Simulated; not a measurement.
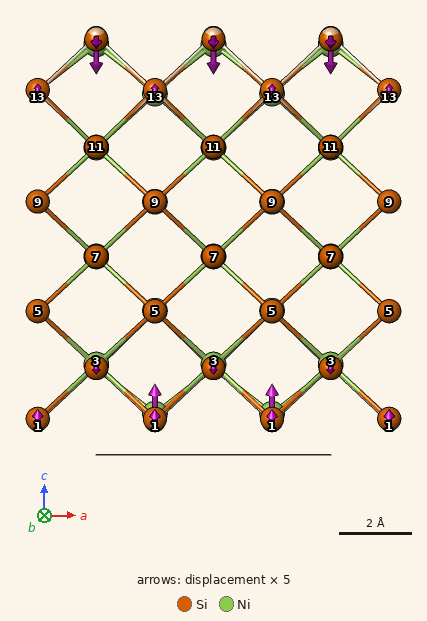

This is a relaxation of a slab of composition SiNi (cut from the Pmmn phase). The starting structure is drawn faded, the final one solid; purple arrows show the displacements, magnified 5 times.

The picture is a ball-and-stick view of the 2 × 1 repeat of the cell, outlined in the plane, without the vacuum (origin shifted), seen along the b axis.

Case: (1 0 0) slab, atoms relaxed. The slab is the (1 0 0) face of SiNi.

Theory: DFT PBE, scalar-relativistic, plane waves, PAW.

Input file:
```yaml
crystal:
  lattice:
    - [3.2583147222, 0.0, 0.0]
    - [0.0, 4.7093899546, 0.0]
    - [0.0, 0.0, 25.693492481]
  atoms:
    - { symbol: Si, position: [0.5, 0.1568172756, 0.2919027067] }
    - { symbol: Ni, position: [0.5, 0.6576940233, 0.2919027067] }
    - { symbol: Si, position: [0.0, 0.8431827244, 0.3513590762] }
    - { symbol: Ni, position: [0.0, 0.3423059767, 0.3513590762] }
    - { symbol: Si, position: [0.5, 0.1568172756, 0.4108154457] }
    - { symbol: Ni, position: [0.5, 0.6576940233, 0.4108154457] }
    - { symbol: Si, position: [0.0, 0.8431827244, 0.4702718152] }
    - { symbol: Ni, position: [0.0, 0.3423059767, 0.4702718152] }
    - { symbol: Si, position: [0.5, 0.1568172756, 0.5297281848] }
    - { symbol: Ni, position: [0.5, 0.6576940233, 0.5297281848] }
    - { symbol: Si, position: [0.0, 0.8431827244, 0.5891845543] }
    - { symbol: Ni, position: [0.0, 0.3423059767, 0.5891845543] }
    - { symbol: Si, position: [0.5, 0.1568172756, 0.6486409238] }
    - { symbol: Ni, position: [0.5, 0.6576940233, 0.6486409238] }
    - { symbol: Si, position: [0.0, 0.8431827244, 0.7080972933] }
    - { symbol: Ni, position: [0.0, 0.3423059767, 0.7080972933] }
basis:
  ecutwfc: 420
kpoints:
  mp_grid: { grid: [11, 8, 1] }
hamiltonian:
  xc: pbe
scf:
  occupations: { method: gaussian, width: 0.1 }
output:
  forces: true
  eigenvalues: true
  write_density: true
  write_potential: true
  elf: true
  volumetric_format: npy
relax:
  adjacent_minimum: "off"
  f_tol: 0.02
  max_steps: 60
efield:
  axis: 3
  dipole_correction: true
  ramp_width: 0.04
```

Command:
```bash
dft run input.yaml --threads 2 --pin off --max-ram 5120MiB --backend cpu --events-out ev --progress --plain --runs-dir out
```

### What happened in the run?

The largest moves relative to the layer's centre, 0.22 Å, are those of Ni2 and Ni16. Ni2 goes at 12° to the normal (+c side). Largest moves by element: Ni 0.22 Å, Si 0.08 Å. The cell doesn't change. Near-neighbour distances that change, for instance: Ni2–Si3 2.398 → 2.258 Å, Ni4–Si5 2.398 → 2.361 Å, Ni12–Si13 2.398 → 2.435 Å, Ni6–Si7 2.398 → 2.378 Å. Bond angles that change, for instance: Si1–Ni2–Si1 180.0° → 173.1°, Ni2–Si1–Ni2 180.0° → 173.1°, Ni2–Si3–Ni2 85.6° → 92.4°. Over 3 accepted moves (4 points after the start) the energy falls by 0.282 eV per cell of the calculation. Largest force component: 1 eV/Å at the start, 0.01 eV/Å at the end. 1 step only repeated the SCF at the same geometry.

Limits of the set-up: an element that often carries a moment was run without spin polarisation.

Run time: the PBE relaxation behind this (16 atoms in its input) took 9.9 min (wall time) on 2 threads of Arm Neoverse V2, with a peak memory of 1.4 GiB. The host was shared, so the time is rough. The program was a development build.
